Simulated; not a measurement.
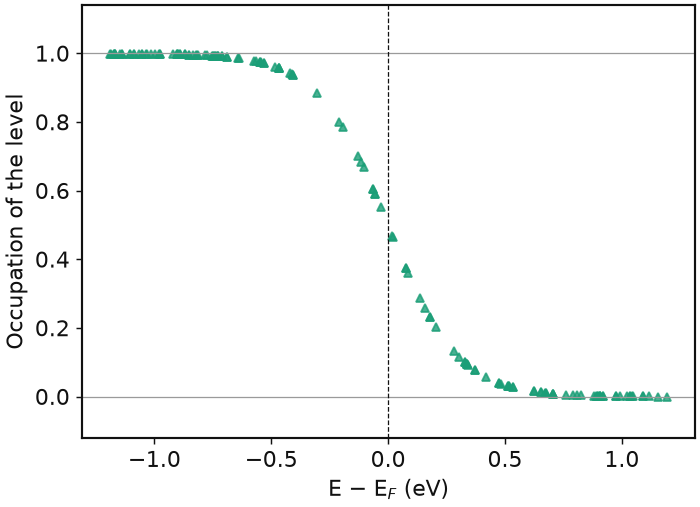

Occupations of the one-electron levels of the k mesh against their energy, from a run on Ti₂AlC, space group P6_3/mmc, 8 atoms in the cell, with the program.

Q: Which smearing scheme was used (Fermi-Dirac, Gaussian, Methfessel-Paxton or cold), and about what width?

A: Fermi-Dirac smearing with a width of 0.15 eV. The occupations stay between 0 and 1 and have long exponential tails; the slope at the Fermi level is 1/(4 × width).

The run behind this (8 atoms in its input) took 91 s (wall time) on one thread of Arm Neoverse V1. The host was shared, so the time is rough. The program was a development build.
